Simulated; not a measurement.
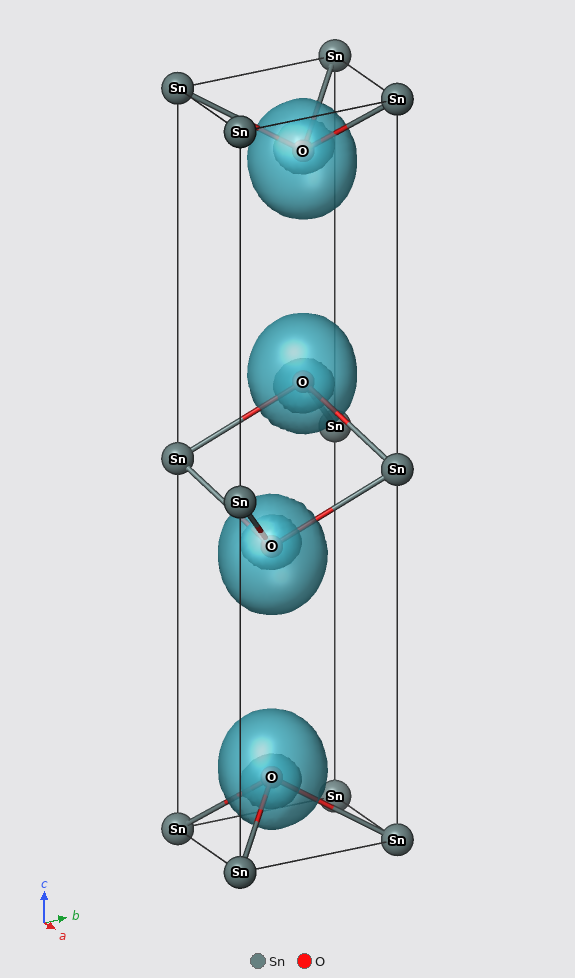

The picture shows: SnO$_{2}$. Isosurface of the ELF at 0.75 (cyan), seen slightly off an axis. Core shells and regions of very low density are left out. Sticks mark near contacts.

Space group P6₃/mmc; a cell that goes back to a database of computed crystals (as listed there, or changed since), not necessarily the ambient phase; computed pressure about −3 GPa in this cell.

Method: Kohn-Sham DFT of a periodic cell, PBE, built-in PAW.

In a PAW calculation such maps are meaningful between the atoms, not at the nuclei.

Question: Where are the electrons localised?

Answer: At this value the surface marks out four regions wrapped around O (the valence shell of each), counted in one cell of 6 atoms. Regions shared between cells count once.

Values along some short contacts:
Sn–O (2.14 Å): the ELF peaks at about 0.80 in the valence shell of O, 0.6 Å from its nucleus, and is about 0.25 at the midpoint (no localised pair shows between them).

The PBE single point behind this (6 atoms in its input) took 4.6 s (wall time) on 2 threads of Intel Xeon at 2.5 GHz (Skylake/Cascade Lake), with a peak memory of 0.42 GiB. The host was shared with other jobs. The program was a development build.
